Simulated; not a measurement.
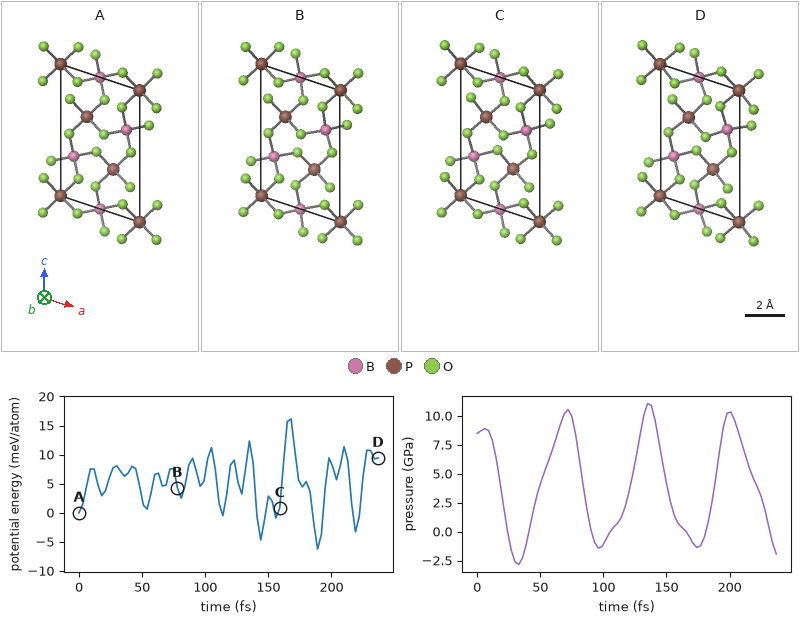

First-principles dynamics of an 18-atom cell of BPO4 (set up in I-4), 237 fs long. Frames (A at 0 fs, B at 78 fs, C at 159 fs, D at 237 fs) and the history of the run. Style: ball-and-stick. Shown: the reduced simulation cell, along the b axis. Bonds to atoms that aren't drawn are left out. Lengths and directions refer to the drawn axes.

Computed with an electronic-structure code, DFT PBE, scalar-relativistic, plane waves, PAW. Settings: plane-wave cutoff 420 eV; k-point mesh 2 × 2 × 2; Fermi-Dirac smearing 0.02 eV; constant energy (NVE); velocities drawn for 200 K; time step 3 fs.

Q: Describe the run.

A: In the second half of the run the atoms are, in the root-mean-square, this far from where they began (common drift taken out): O 0.09 Å, B 0.04 Å, P 0.04 Å. That is small against the typical shortest distance between atoms in the first frame, about 1.4 Å: the atoms vibrate about their sites and the arrangement holds. Over the second half the temperature averages 158 K (spread ±43 K). The potential energy in the second half lies on average 5.3 meV per atom above the first frame. The mean pressure there is 4.4 GPa. The time step of 3 fs is long for the fastest vibrations here (lightest element boron).

The run took 2.6 min on 4 threads of Arm Neoverse N1, with other jobs on the host, peak memory 0.54 GiB.
